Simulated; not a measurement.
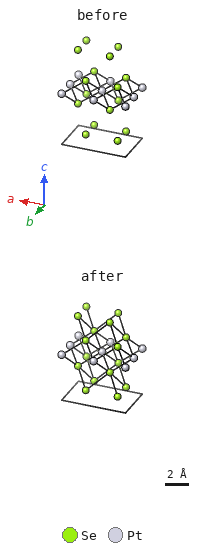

The structure of a slab of composition PtSe4 (cut from the P-3m1 phase) before (top) and after (bottom) a relaxation, at one scale.

Style: ball-and-stick. Shown: the 2 × 2 repeat of the cell, outlined in the plane, without the vacuum, from a free direction.

The slab is the (0 0 1) face of PtSe2.

These are results of DFT PBEsol, scalar-relativistic, plane waves, PAW, not measurements. (plane-wave cutoff 420 eV; k-point mesh 9 × 9 × 1; occupations gaussian; smearing width 0.1 eV; no spin polarisation; dipole correction; atoms relaxed in a fixed cell; force threshold 0.02 eV/Å; at most 60 steps)

Q: What changed between the two?

A: The largest moves relative to the structure's centre, 0.47 Å, are those of Se atoms. Pt stays in place. The cell stays as it was. Among the contacts that change: Se–Se 3.182 → 2.776 Å, Pt–Se 2.514 → 2.582 Å. Bond angles that change, for instance: Se–Pt–Se 83.2° → 86.5°, Se–Pt–Se 96.8° → 93.5°, Pt–Se–Pt 96.8° → 93.5°. The energy falls by 0.705 eV per cell of the calculation in 4 accepted moves (5 points after the start). Largest force component: 0.89 eV/Å at the start, 0.006 eV/Å at the end. The line search rejected the trial step at point 3 of the run, counted from 0.

A run of the PBEsol relaxation behind this (5 atoms in its input) took 48 s of wall time on 2 threads of Arm Neoverse V2, with a peak memory of 0.55 GiB. Command: `dft run input.yaml --threads 2 --pin off --max-ram 5632MiB --backend cpu --events-out ev --progress --plain --runs-dir out`. The host was shared with other jobs. The program was a development build.
